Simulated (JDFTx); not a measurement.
## Single-point calculation of HfN

- system: HfN (2 atoms in the cell)
- method: Kohn-Sham DFT of a periodic cell, PBE, PseudoDojo-SR-PBE-0.5-standard, no spin polarisation (JDFTx 1.7.0 (patched build))

The structure derives from an entry of the Crystallography Open Database. It belongs to a series of runs on one base structure; here: atoms moved at random by about 0.05 A.

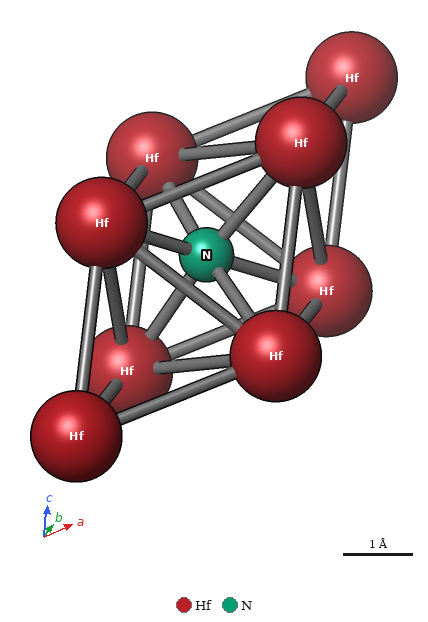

Figure 1. The structure (ball-and-stick view of the cell of the calculation, seen slightly off an axis). Near neighbours in the crystal (not all of them lie inside the picture): Hf has 12 Hf at 3.19 Å and 6 N at 2.15 to 2.36 Å; N has 6 Hf at 2.15 to 2.36 Å.

### The input
```
lattice \
    0.0000000000     4.2632221372     4.2632221372 \
    4.2632221372     0.0000000000     4.2632221372 \
    4.2632221372     4.2632221372     0.0000000000
coords-type Lattice
ion Hf     0.0255780000     0.0115180000    -0.0135500000 1
ion N      0.4868130000     0.5028510000     0.5136500000 1

ion-species pseudo/Hf.upf
ion-species pseudo/N.upf
elec-cutoff 42
elec-ex-corr gga-PBE
kpoint-folding 10 10 10
elec-smearing Fermi 0.0018374661
elec-n-bands 14
electronic-SCF nIterations 100 energyDiffThreshold 1e-08
electronic-minimize nIterations 30 energyDiffThreshold 1e-7
converge-empty-states yes
forces-output-coords Cartesian

dump-name run.$VAR
dump End Ecomponents EigStats BandEigs Kpoints Forces Stress ElecDensity Dtot KEdensity
```

Machine: 1 thread of AMD EPYC (Zen 5), 16 GiB of memory available, shared host.

Command:
```bash
jdftx -c 1 -i HfN.in -o HfN.out
```

### Output
```
*************** JDFTx 1.7.0 (patched build) ***************

Input parsed successfully to the following command list (including defaults):
[... the input with its defaults ...]

---------- Setting up symmetries ----------

Found 48 point-group symmetries of the bravais lattice
Found 1 space-group symmetries with basis
Applied RMS atom displacement 0 bohrs to make symmetries exact.

---------- Initializing the Grid ----------
R =
[            0      4.26322      4.26322  ]
[      4.26322            0      4.26322  ]
[      4.26322      4.26322            0  ]
unit cell volume = 154.969
G =
[  -0.736906   0.736906   0.736906  ]
[   0.736906  -0.736906   0.736906  ]
[   0.736906   0.736906  -0.736906  ]
Minimum fftbox size, Smin = [  36  36  36  ]
Chosen fftbox size, S = [  36  36  36  ]

---------- Exchange Correlation functional ----------
Initalized PBE GGA exchange.
Initalized PBE GGA correlation.

---------- Setting up pseudopotentials ----------
Width of ionic core gaussian charges (only for fluid interactions / plotting) set to 0

Reading pseudopotential file 'pseudo/Hf.upf':
  'Hf' pseudopotential, 'PBE' functional
  Generated using ONCVPSP code by D. R. Hamann
  12 valence electrons, 4 orbitals, 8 projectors, 1001 radial grid points, with lMax = 3
    5S    l: 0   occupation:  2.0   eigenvalue: -2.462799
    5P    l: 1   occupation:  6.0   eigenvalue: -1.307320
    5D    l: 2   occupation:  2.0   eigenvalue: -0.098817
    6S    l: 0   occupation:  2.0   eigenvalue: -0.187732
  Core radius for overlap checks: 2.38 bohrs.

Reading pseudopotential file 'pseudo/N.upf':
  'N' pseudopotential, 'PBE' functional
  Generated using ONCVPSP code by D. R. Hamann
  5 valence electrons, 2 orbitals, 4 projectors, 1001 radial grid points, with lMax = 1
    2S    l: 0   occupation:  2.0   eigenvalue: -0.682907
    2P    l: 1   occupation:  3.0   eigenvalue: -0.260548
  Core radius for overlap checks: 1.31 bohrs.

Initialized 2 species with 2 total atoms.

Folded 1 k-points by 10x10x10 to 1000 k-points.

---------- Setting up k-points, bands, fillings ----------
Adding inversion symmetry to k-mesh for non-inversion-symmetric unit cell.
Reduced to 504 k-points under symmetry.
Computing the number of bands and number of electrons
Calculating initial fillings.
nElectrons:  17.000000   nBands: 14   nStates: 504

----- Setting up reduced wavefunction bases (one per k-point) -----
average nbasis = 2014.841 , ideal nbasis = 2014.707

---------- Setting up ewald sum ----------
Optimum gaussian width for ewald sums = 1.936282 bohr.
Real space sum over 1331 unit cells with max indices [  5  5  5  ]
Reciprocal space sum over 2197 terms with max indices [  6  6  6  ]

---------- Allocating electronic variables ----------
Initializing wave functions:  linear combination of atomic orbitals
Hf pseudo-atom occupations:   s ( 2 2 )  p ( 6 )  d ( 2 )
N pseudo-atom occupations:   s ( 2 )  p ( 3 )
	FillingsUpdate:  mu: +0.742731001  nElectrons: 17.000000
LCAOMinimize: Iter:   0  F: -59.9670582522903644  |grad|_K:  2.785e-03  alpha:  1.000e+00
	FillingsUpdate:  mu: +0.720539073  nElectrons: 17.000000
LCAOMinimize: Iter:   1  F: -60.1158174340940477  |grad|_K:  1.023e-03  alpha:  2.281e-01  linmin: -4.159e-01  cgtest:  8.894e-01
LCAOMinimize: Encountered beta<0, resetting CG.
[... 9 lines of inner loops ...]
LCAOMinimize: Iter:   6  F: -60.1346106745213973  |grad|_K:  3.267e-07  alpha:  5.589e-01  linmin:  1.069e-05  cgtest:  6.895e-04
	FillingsUpdate:  mu: +0.716198899  nElectrons: 17.000000
LCAOMinimize: Iter:   7  F: -60.1346106772051243  |grad|_K:  2.983e-08  alpha:  4.436e-01  linmin: -5.049e-04  cgtest:  2.952e-05
LCAOMinimize: Converged (|Delta F|<1.000000e-06 for 2 iters).

-------- Electronic minimization -----------
Will mix electronic density at each iteration.
	FillingsUpdate:  mu: +0.716198899  nElectrons: 17.000000
	FillingsUpdate:  mu: +0.700715526  nElectrons: 17.000000
SCF: Cycle:  0   F: -60.179201814731627   dF: -4.459e-02   |Residual|: 7.839e-02   |deigs|: 1.779e-02
	FillingsUpdate:  mu: +0.696798332  nElectrons: 17.000000
SCF: Cycle:  1   F: -60.182753219733819   dF: -3.551e-03   |Residual|: 2.338e-02   |deigs|: 8.225e-03
	FillingsUpdate:  mu: +0.695698960  nElectrons: 17.000000
SCF: Cycle:  2   F: -60.183109942282037   dF: -3.567e-04   |Residual|: 1.303e-02   |deigs|: 4.094e-03
	FillingsUpdate:  mu: +0.694564310  nElectrons: 17.000000
SCF: Cycle:  3   F: -60.183147898614237   dF: -3.796e-05   |Residual|: 2.079e-03   |deigs|: 2.462e-03
	FillingsUpdate:  mu: +0.694766808  nElectrons: 17.000000
SCF: Cycle:  4   F: -60.183150295014457   dF: -2.396e-06   |Residual|: 8.330e-04   |deigs|: 5.011e-04
	FillingsUpdate:  mu: +0.694696162  nElectrons: 17.000000
SCF: Cycle:  5   F: -60.183150729993045   dF: -4.350e-07   |Residual|: 1.704e-04   |deigs|: 1.471e-04
	FillingsUpdate:  mu: +0.694690524  nElectrons: 17.000000
SCF: Cycle:  6   F: -60.183150772372116   dF: -4.238e-08   |Residual|: 1.104e-04   |deigs|: 2.264e-05
	FillingsUpdate:  mu: +0.694702204  nElectrons: 17.000000
SCF: Cycle:  7   F: -60.183150783086170   dF: -1.071e-08   |Residual|: 3.272e-05   |deigs|: 2.532e-05
	FillingsUpdate:  mu: +0.694702049  nElectrons: 17.000000
SCF: Cycle:  8   F: -60.183150784860942   dF: -1.775e-09   |Residual|: 2.151e-05   |deigs|: 9.577e-06
	FillingsUpdate:  mu: +0.694700405  nElectrons: 17.000000
SCF: Cycle:  9   F: -60.183150785492174   dF: -6.312e-10   |Residual|: 8.747e-06   |deigs|: 1.079e-05
SCF: Converged (|Delta E|<1.000000e-08 for 2 iters).

Setting wave functions to eigenvectors of Hamiltonian
Converging empty states (this may take a while): |deigs|: 2.709e-04

# Stress tensor in Cartesian coordinates [Eh/a0^3]:
[ -0.000226993 -2.81447e-06 -1.62541e-05  ]
[ -2.81447e-06 -0.000214241  1.05042e-05  ]
[ -1.62541e-05  1.05042e-05 -0.000350109  ]

# Ionic positions in lattice coordinates:
ion Hf   0.025578000000000   0.011518000000000  -0.013550000000000 1
ion N   0.486813000000000   0.502851000000000   0.513650000000000 1

# Forces in Cartesian coordinates:
force Hf   0.009532339615971  -0.005978089164042  -0.024556051609816 1
force N  -0.009534491955175   0.005980189809212   0.024561124320923 1

# Energy components:
   Eewald =      -53.0656601002503265
       EH =        6.8232878178770644
     Eloc =      -26.7240495083195810
      Enl =        1.7558009325531856
      Exc =      -17.4309221193059862
 Exc_core =        6.7259390711781526
       KE =       21.7326480951058798
-------------------------------------
     Etot =      -60.1829558111616123
       TS =        0.0001949743305601
-------------------------------------
        F =      -60.1831507854921739

IonicMinimize: Iter:   0  F: -60.183150785492174  |grad|_K:  1.560e-02
IonicMinimize: None of the convergence criteria satisfied after 0 iterations.

#--- Lowdin population analysis ---
# oxidation-state Hf +0.719
# oxidation-state N -0.667

Dumping 'run.eigStats' ...
	eMin: -1.612047 at state 0 ( [ +0.000000 +0.000000 +0.000000 ] spin 0 )
	HOMO: +0.694561 at state 318 ( [ +0.300000 -0.400000 -0.400000 ] spin 0 )
	mu  : +0.694702
	LUMO: +0.695297 at state 337 ( [ +0.300000 -0.200000 +0.500000 ] spin 0 )
	eMax: +1.082647 at state 315 ( [ +0.300000 -0.400000 +0.300000 ] spin 0 )
	HOMO-LUMO gap: +0.000736
	Optical gap  : +0.005455 at state 63 ( [ +0.100000 +0.100000 +0.100000 ] spin 0 )
Done!
```

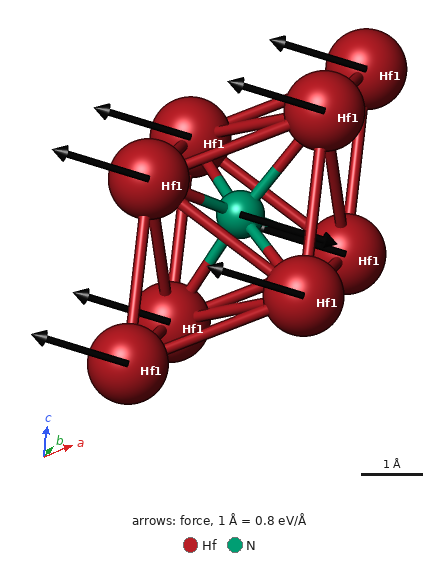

Figure 2. Forces on the atoms as black arrows (ball-and-stick view of the cell of the calculation, seen slightly off an axis; atoms are numbered from 1 in the order of the input). The largest act on N2 (1.39 eV/Å); Hf1 (1.39 eV/Å). The geometry is not a stationary point of this energy.

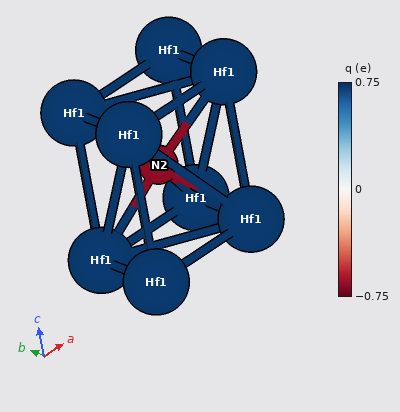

Figure 3. Löwdin charges, as the colour of each atom (ball-and-stick view of the cell of the calculation, seen slightly off an axis; atoms are numbered from 1 in the order of the input). By element: Hf +0.72 and N −0.67 e.

### Results in brief

| quantity | value |
| --- | --- |
| outcome | converged |
| space group (tolerance 0.01 Å) | P1 (1) |
| electrons treated | 17 |
| free energy | −1637.6670 eV |
| Fermi energy | 18.904 eV |
| gap on the k-point mesh | none (metallic) |
| pressure | 7.76 GPa |
| largest force (length of the vector) | 1.389 eV/Å |
| wall time | 4 min |
| peak memory | 0.89 GiB |

Spin–orbit coupling is left out, which matters for Hf. The cell holds an odd number of electrons but the run has no spin polarisation. The cell is under a pressure of 7.8 GPa at this level, so it is not at its volume of zero pressure.
